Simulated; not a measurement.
**Energy of NiSe along an even scaling of the cell**

System: NiSe (P6₃/mmc, 4 atoms in the cell).
Method: Kohn-Sham DFT of a periodic cell, BLYP, built-in PAW, spin-polarised.

The 6 runs differ only in the geometry, by an even scaling of the cell at fixed fractional positions. The structure derives from an entry of the Crystallography Open Database.

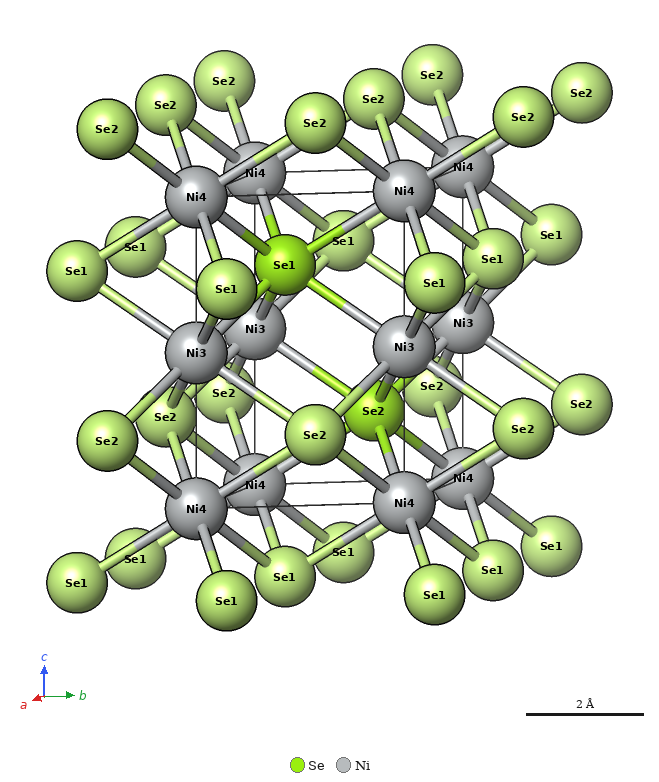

Figure 1. The structure of run 4 (ball-and-stick view of the cell of the calculation, seen slightly off an axis; neighbours outside the cell are drawn fainter; atoms are numbered from 1 in the order of the input).

## Input of run 4
```yaml
crystal:
  lattice:
    - [3.6855477265, 0.0, 0.0]
    - [-1.8427738633, 3.191777958, 0.0]
    - [0.0, 0.0, 5.3916725569]
  atoms:
    - { symbol: Se, position: [0.6666666667, 0.3333333333, 0.75] }
    - { symbol: Se, position: [0.3333333333, 0.6666666667, 0.25] }
    - { symbol: Ni, position: [0.0, 0.0, 0.5], spin: 1.0 }
    - { symbol: Ni, position: [0.0, 0.0, 0.0], spin: 1.0 }
hamiltonian:
  xc: blyp
  pseudopotentials: { kind: paw }
magnetization:
  spin_polarized: true
kpoints:
  mp_grid: { grid: [8, 8, 5] }
scf:
  occupations: { method: fermi_dirac, width: 0.05 }
output:
  forces: true
  stress: true
  eigenvalues: true
```

Command:
```bash
dft run input.yaml --threads 2 --pin off --max-ram 5120MiB --backend cpu --events-out ev --progress --plain --runs-dir out
```

Lattice vectors (Å) and fractional positions of run 4:
```
   3.685548    0.000000    0.000000
  -1.842774    3.191778    0.000000
   0.000000    0.000000    5.391673
Se  0.666667  0.333333  0.750000
Se  0.333333  0.666667  0.250000
Ni  0.000000  0.000000  0.500000
Ni  0.000000  0.000000  0.000000
```

Run 3 differs from it as follows:
```diff
-    - [3.6855477265, 0.0, 0.0]
-    - [-1.8427738633, 3.191777958, 0.0]
-    - [0.0, 0.0, 5.3916725569]
+    - [3.6367267764, 0.0, 0.0]
+    - [-1.8183633882, 3.149497775, 0.0]
+    - [0.0, 0.0, 5.3202512658]
```

## Results, with one run withheld

```tsv
run	volume per atom (Å³)	free energy per atom, from the lowest run given (meV)	pressure (GPa)
1	14.613	96.69	17.17
2	14.923	66.78	13.72
3	15.234	?	?
4	15.856	12.46	5.40
5	16.167	4.18	3.17
6	16.478	0.00	1.18
```

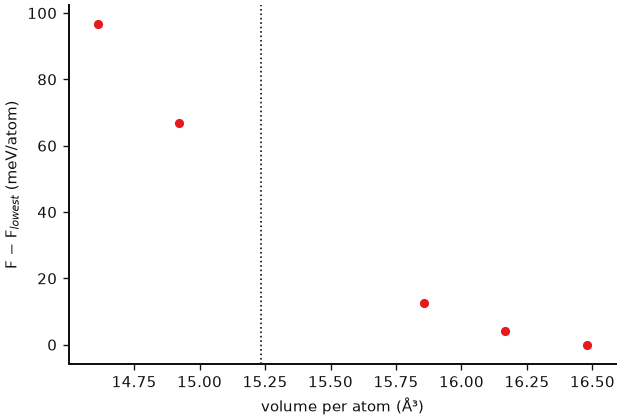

Figure 2. Free energy per atom of the runs given; the dotted line marks run 3.

Fit the runs given and predict run 3.

A cubic polynomial in V^(−2/3) (the Birch–Murnaghan form), fitted to the 5 runs given, misses them by at most 0.01 meV per atom. With x = V^(−2/3) − 0.16031 Å⁻², it reads F = 23.591 + 6889.6 x + 4.9837e+05 x² + 1.5463e+06 x³ (meV per atom). At run 3 it gives 43.17 meV per atom, and the run itself gives 43.20. The slope of the fit gives a pressure −dF/dV of 10.64 GPa there, and the run prints 10.64 GPa. The fit has no minimum inside this range.

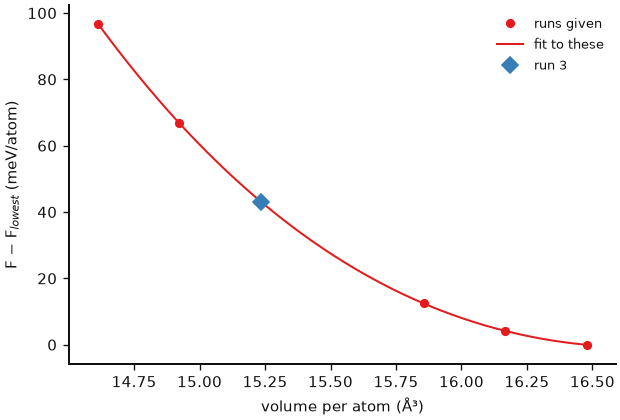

Figure 3. The fit and the withheld run.

## Output, shortened to warnings, some set-up lines, iterations and results (run 3)
```
WARN: the starting moments were not kept: the SCF closed with an absolute magnetisation of 2.0e-6 μB, where they sum to 2 μB in size (2 sites). That is at most 0.1 of that sum. Measured as dr2_m measures the in/out step, that magnetisation stands 5.3e-12 eV from none, at or under the dr2_threshold of 1.0e-7 eV: it is no larger than a step whose dr2_m would equal this threshold. The system may …
Basis set: ecut = 420 eV, 1157 PW (Γ), exchange–correlation on 50×50×72 points (8 copies of the dense FFT grid, shifted against one another)
Symmetry: 24 space group operations
k-points: 30 of 320
Initial density: superposition of atomic densities (chi_scale 0.1, normalization cell)
[...]
SCF iter   1: F=—  HF=-22653.078846 eV  |F-HF|=—  |Δ(HF+E_count)|=         —  Δρ=9.39e-2 (↑4.90e-2 ↓9.39e-2)  dr2=1.41e0  dr2_m=2.65e0  M=0.308 μB ∫|m|=0.364 μB  β_m=0.30  …
SCF iter   2: F=—  HF=-22654.986549 eV  |F-HF|=—  |Δ(HF+E_count)|=    1.91e0  Δρ=7.17e-2 (↑3.94e-2 ↓7.17e-2)  dr2=1.00e0  dr2_m=1.61e0  M=0.203 μB ∫|m|=0.256 μB  β_m=0.64  …
SCF iter   3: F=—  HF=-22657.543846 eV  |F-HF|=—  |Δ(HF+E_count)|=    2.56e0  Δρ=1.99e-2 (↑1.99e-2 ↓1.48e-2)  dr2=8.35e-1  dr2_m=5.05e-3  M=0.001 μB ∫|m|=0.009 μB  β_m=0.64  …
SCF iter   4: F=—  HF=-22657.371035 eV  |F-HF|=—  |Δ(HF+E_count)|=   1.73e-1  Δρ=1.49e-2 (↑8.80e-3 ↓1.49e-2)  dr2=1.28e-1  dr2_m=9.68e-3  M=-0.004 μB ∫|m|=0.008 μB  β_m=0.64  …
SCF iter   5: F=—  HF=-22657.397152 eV  |F-HF|=—  |Δ(HF+E_count)|=   2.61e-2  Δρ=6.72e-3 (↑6.05e-3 ↓6.72e-3)  dr2=4.56e-2  dr2_m=2.19e-4  M=0.003 μB ∫|m|=0.006 μB  β_m=0.82  …
SCF iter   6: F=—  HF=-22657.410327 eV  |F-HF|=—  |Δ(HF+E_count)|=   1.32e-2  Δρ=4.07e-3 (↑3.34e-3 ↓4.07e-3)  dr2=2.03e-2  dr2_m=9.99e-5  M=-0.001 μB ∫|m|=0.002 μB  β_m=0.73  …
SCF iter   7: F=—  HF=-22657.409270 eV  |F-HF|=—  |Δ(HF+E_count)|=   1.06e-3  Δρ=1.60e-3 (↑6.80e-4 ↓1.60e-3)  dr2=2.35e-3  dr2_m=1.66e-4  M=-0.002 μB ∫|m|=0.002 μB  β_m=0.86  …
SCF iter   8: F=—  HF=-22657.409810 eV  |F-HF|=—  |Δ(HF+E_count)|=   5.40e-4  Δρ=7.74e-4 (↑6.34e-4 ↓7.74e-4)  dr2=8.75e-4  dr2_m=3.07e-6  M=0.000 μB ∫|m|=0.000 μB  β_m=0.93  …
SCF iter   9: F=—  HF=-22657.409794 eV  |F-HF|=—  |Δ(HF+E_count)|=   1.57e-5  Δρ=1.34e-4 (↑1.05e-4 ↓1.34e-4)  dr2=2.69e-5  dr2_m=2.05e-7  M=0.000 μB ∫|m|=0.000 μB  β_m=0.94  …
SCF iter  10: F=—  HF=-22657.409798 eV  |F-HF|=—  |Δ(HF+E_count)|=   4.33e-6  Δρ=3.76e-5 (↑2.74e-5 ↓3.76e-5)  dr2=2.03e-6  dr2_m=2.12e-8  M=0.000 μB ∫|m|=0.000 μB  β_m=0.97  …
SCF iter  11: F=—  HF=-22657.409799 eV  |F-HF|=—  |Δ(HF+E_count)|=   6.71e-7  Δρ=7.89e-6 (↑5.82e-6 ↓7.89e-6)  dr2=8.89e-8  dr2_m=8.05e-10  M=0.000 μB ∫|m|=0.000 μB  β_m=0.99  …
SCF iter  12: F=—  HF=-22657.409799 eV  |F-HF|=—  |Δ(HF+E_count)|=   2.55e-8  Δρ=2.95e-6 (↑2.70e-6 ↓2.95e-6)  dr2=1.17e-8  dr2_m=1.07e-11  M=0.000 μB ∫|m|=0.000 μB  β_m=0.88  …
SCF iter  13: F=-22657.409799 eV  HF=-22657.409799 eV  |F-HF|=1.96e-8  |Δ(HF+E_count)|=  1.64e-10  Δρ=3.52e-6 (↑3.31e-6 ↓3.52e-6)  dr2=2.16e-8  dr2_m=6.36e-12  M=-0.000 μB …
SCF 1 converged in 13 iterations: F = -22657.409799 eV  dr2 = 2.16e-8
WARN: the starting moments were not kept: the SCF closed with an absolute magnetisation of 2.0e-6 μB, where they sum to 2 μB in size (2 sites). That is at most 0.1 of that sum. Measured as dr2_m measures the in/out step, that magnetisation stands 5.3e-12 eV from none, at or under the dr2_threshold …
SCF converged after 13 iterations
Magnetization: -0.0000 μB (34.0000 up, 34.0000 down)
Absolute magnetization: 0.0000 μB (∫|ρ↑−ρ↓|, with the PAW one-centre terms)
Spin contamination: 0.0000 ħ² per cell (⟨S²⟩ above its minimum at these occupations)
Per-site moments (μB) at R_I (Å): [(7.872913452455339e-9, 1.025264661319795), (7.872913909172862e-9, 1.025264661319795), (-9.254121376963399e-7, 1.025264661319795), (-9.254121375875335e-7, 1.025264661319795)]
Free energy (F): -22657.409799 eV
Harris-Foulkes:  -22657.409799 eV  (|F-HF|=1.96e-8)
Internal energy: -22657.390273 eV  (E = F + TS)
E sigma→0 (E₀):  -22657.400036 eV
Entropy (-TS):   -0.019526 eV (-4.882 meV/atom)
Fermi energy:    14.896377 eV
--- Per-component energies (eV) ---
  E_band       = -1269.435833
  E_kinetic    = 810.898724
  E_local      = -12041.208508  (includes V_loc(G=0)·N_el)
  E_nonlocal   = 81.524086
  E_hartree    = 5460.449335
  E_xc         = -372.831837
  E_vxc        = -406.753768  (∫ρ·V_xc dr)
[...]
```

Warnings of the run: starting moments were lost or changed. Points of doubt noted for this run: forces on files of another functional.

Timing: 6 timed runs behind this (BLYP single point; inputs of 4 atoms) needed 16 to 20 s of wall time each (median 20 s), on 2 threads of Intel Xeon at 2.5 GHz (Skylake/Cascade Lake). The hosts were shared, and the program was a development build.
